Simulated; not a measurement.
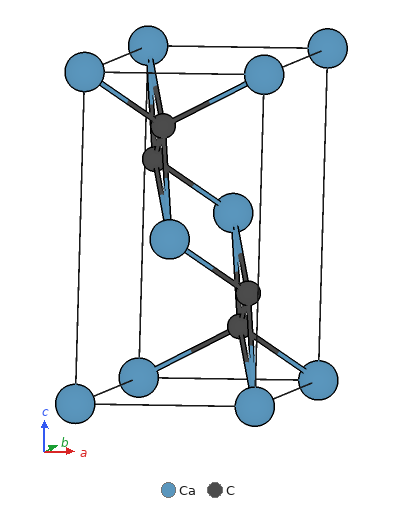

We look at a ball-and-stick model of the crystal slightly off an axis. The edges of the unit cell are marked.

Lattice: a = 3.95 Å, b = 4.25 Å, c = 7.22 Å, α = 85.02°, β = 89.81°, γ = 62.41°.

Bonding distances used: C–C up to 1.76 Å, C–Ca up to 3.28 Å (cut-off distances).

Q: What is the formula unit?

A: CaC2. The cell holds 2 Ca, 4 C, counting shared atoms by their share.

Q: How many neighbours does C have, and of what kind?

A: Four Ca and one C (about 2.7 to 2.9 Å to Ca, 1.3 Å to C).

Q: How do the bonded atoms link up through the crystal?

A: The bonds build a three-dimensional framework.

Its origin is a structure listed in the Materials Project. The cell was then strained or its atoms displaced on purpose. It was the input of a calculation with the program.

At this level of theory the run's own cell isn't at rest (stretched, at -4 GPa), so its distances can differ from those at equilibrium, the more so the softer the solid.

The r2SCAN single point behind this (6 atoms in its input) took 16 s (wall time) on 4 threads of Arm Neoverse V1, with a peak memory of 0.77 GiB. The host was shared, and the program was a development build.
